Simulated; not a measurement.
SnAu: several calculations on one system

### Relaxation

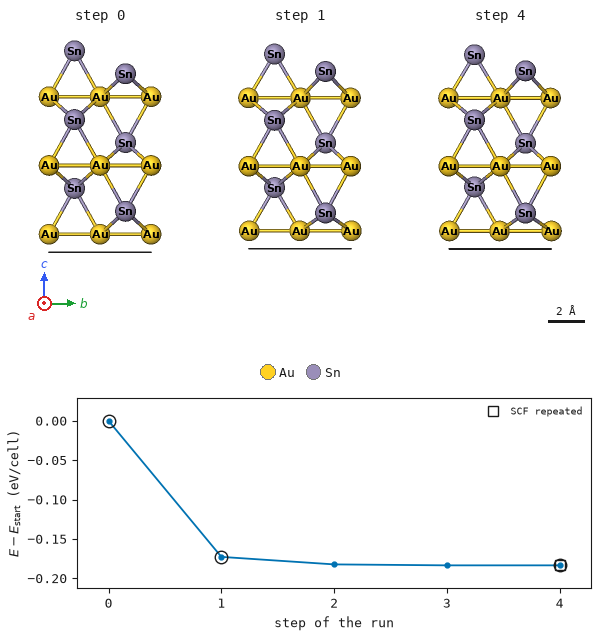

Frames of a relaxation of a slab of composition SnAu (cut from the P6_3/mmc phase), marked on the history of the run. A ball-and-stick model of the 2 × 1 repeat of the cell, outlined in the plane, without the vacuum, seen along the a axis.

Case: (1 0 0) slab, atoms relaxed. The slab is the (1 0 0) face of SnAu.

Method: DFT PBE, scalar-relativistic, plane waves, PAW.

Input file:
```yaml
crystal:
  lattice:
    - [4.4142098721, 0.0, 0.0]
    - [0.0, 5.6698097603, 0.0]
    - [0.0, 0.0, 25.1941810316]
  atoms:
    - { symbol: Au, position: [0.5, 0.0, 0.2976877871] }
    - { symbol: Au, position: [0.5, 0.5, 0.2976877871] }
    - { symbol: Sn, position: [0.0, 0.75, 0.3482658404] }
    - { symbol: Sn, position: [0.5, 0.25, 0.3988438936] }
    - { symbol: Au, position: [0.0, 0.0, 0.4494219468] }
    - { symbol: Au, position: [0.0, 0.5, 0.4494219468] }
    - { symbol: Sn, position: [0.5, 0.75, 0.5] }
    - { symbol: Sn, position: [0.0, 0.25, 0.5505780532] }
    - { symbol: Au, position: [0.5, 0.0, 0.6011561064] }
    - { symbol: Au, position: [0.5, 0.5, 0.6011561064] }
    - { symbol: Sn, position: [0.0, 0.75, 0.6517341596] }
    - { symbol: Sn, position: [0.5, 0.25, 0.7023122129] }
basis:
  ecutwfc: 420
kpoints:
  mp_grid: { grid: [8, 6, 1] }
hamiltonian:
  xc: pbe
scf:
  occupations: { method: gaussian, width: 0.1 }
output:
  forces: true
  eigenvalues: true
  write_density: true
  write_potential: true
  elf: true
  volumetric_format: npy
relax:
  adjacent_minimum: "off"
  f_tol: 0.02
  max_steps: 60
efield:
  axis: 3
  dipole_correction: true
  ramp_width: 0.04
```

Launched with:
```bash
dft run input.yaml --threads 2 --pin off --max-ram 5120MiB --backend cpu --events-out ev --progress --plain --runs-dir out
```

Describe the path.

The atom that moves furthest relative to the layer's centre is Sn12 (0.22 Å along the normal (−c)). By element the largest moves are Sn 0.22 Å, Au 0.18 Å. The cell doesn't change. Near-neighbour distances that change, for instance: Au10–Sn12 2.916 → 2.805 Å, Au10–Sn11 2.916 → 3.015 Å, Au1–Sn3 2.916 → 2.818 Å, Au9–Au10 2.835 → 2.889 Å. Among the angles between lasting bonds that change: Au1–Sn3–Au2 128.2° → 138.6°, Au9–Sn11–Au10 128.2° → 119.8°, Sn3–Au1–Sn4 81.6° → 86.9°. The energy falls by 0.183 eV per cell of the calculation in 3 accepted moves (4 points after the start). Largest force component: 0.6 eV/Å at the start, 0.013 eV/Å at the end. 1 step only repeated the SCF at the same geometry. Cost: 10 min on 2 threads of Arm Neoverse V1 (shared host), peak memory 1.7 GiB. From step 0 to 1: Au atoms move most (0.19 Å), energy −0.173 eV per cell of the calculation. From step 1 to 4: Sn12 moves most (0.04 Å), energy −10.8 meV per cell of the calculation.

```json
{"step": "0", "E − E(0), meV/atom": "0.00", "largest force component, eV/Å": "0.5981", "note": ""}
{"step": "1", "E − E(0), meV/atom": "-14.39", "largest force component, eV/Å": "0.2227", "note": ""}
{"step": "2", "E − E(0), meV/atom": "-15.19", "largest force component, eV/Å": "0.0720", "note": ""}
{"step": "3", "E − E(0), meV/atom": "-15.29", "largest force component, eV/Å": "0.0131", "note": ""}
{"step": "4", "E − E(0), meV/atom": "-15.29", "largest force component, eV/Å": "0.0131", "note": "same geometry, SCF repeated"}
```

### Relaxation

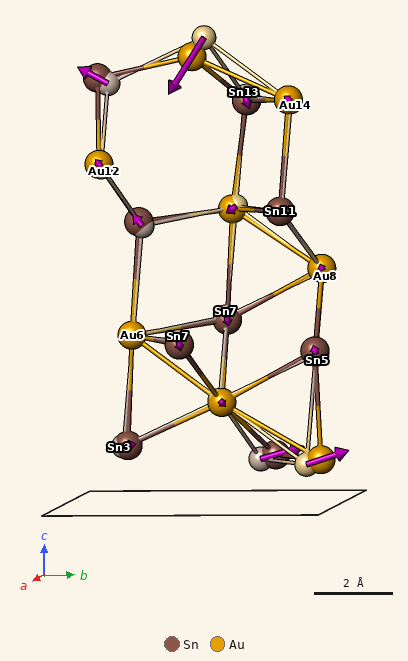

This is a relaxation of a slab of composition SnAu (cut from the P6_3/mmc phase). The starting structure is drawn faded, the final one solid; purple arrows show the displacements, 3 times their true length.

Style: ball-and-stick. Shown: the cell of the calculation, outlined in the plane, without the vacuum (origin shifted), slightly off an axis.

Case: (1 0 1) slab, atoms relaxed. The slab is the (1 0 1) face of SnAu.

Theory: DFT PBE, scalar-relativistic, plane waves, PAW. Set-up: plane-wave cutoff 420 eV; k-point mesh 8 × 5 × 1; occupations gaussian; smearing width 0.1 eV; no spin polarisation; dipole correction; atoms relaxed in a fixed cell; force threshold 0.02 eV/Å; at most 60 steps.

### Describe the change and its energy.

After 4 accepted moves (5 points after the start) the energy has fallen by 0.410 eV per cell of the calculation. The largest force component goes from 0.76 to 0.014 eV/Å. The line search rejected the trial step at point 4 of the run, counted from 0. An Au atom moves most relative to the layer's centre: 0.61 Å at 32° to the normal (−c side). Largest moves by element: Au 0.61 Å, Sn 0.42 Å. The cell stays as it was. Some distances before and after: Au–Sn 2.916 → 2.644 Å, Au–Au 2.835 → 3.017 Å, Au–Sn 2.916 → 2.736 Å, Au–Sn 2.916 → 2.763 Å. Bond angles that change, for instance: Au–Au–Sn 119.1° → 144.0°, Sn–Au–Sn 81.6° → 99.0°, Au–Sn–Au 98.4° → 85.7°. The run took 12 min on 2 threads of Intel(R) Xeon(R) 6975P-C (Granite Rapids) (shared host), peak memory 2.8 GiB.

### A change

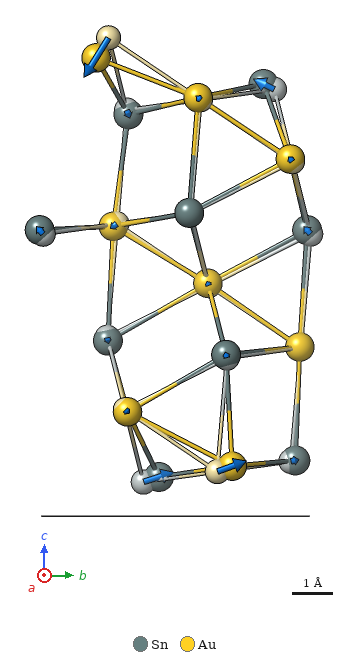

A (1 0 1) slab of SnAu as cut from the relaxed bulk, drawn pale, and a changed version of it, drawn solid. The blue arrows show how the atoms are displaced, magnified 2 times. The picture is a ball-and-stick view of the cell of the calculation, outlined in the plane, without the vacuum, seen along the a axis.

Method: DFT PBE, scalar-relativistic, plane waves, PAW. Settings: plane-wave cutoff 420 eV; occupations gaussian; smearing width 0.1 eV; no spin polarisation. The k-mesh is chosen for each cell (8×5×11, 8×5×1).

What was done to the structure, and with what result?

Answer. The atoms of the slab are relaxed at the bulk's in-plane cell. The surface energy (mean of the two faces) falls from 0.68 to 0.57 J/m². The top spacing, between the Au and Sn planes, goes from 1.32 to 0.67 Å (−49.5 %), the bottom one (Sn to Au) from 0.26 to 0.28 Å (+4.5 %). The cell doesn't change. The atom that moves furthest relative to the layer's centre is an Au atom (0.61 Å at 32° to the normal (−c side)). Largest moves by element: Au 0.61 Å, Sn 0.42 Å. Among the bonded contacts that change: Au–Sn 2.916 → 2.644 to 3.013 Å, Au–Au 2.835 → 2.800 to 3.017 Å.
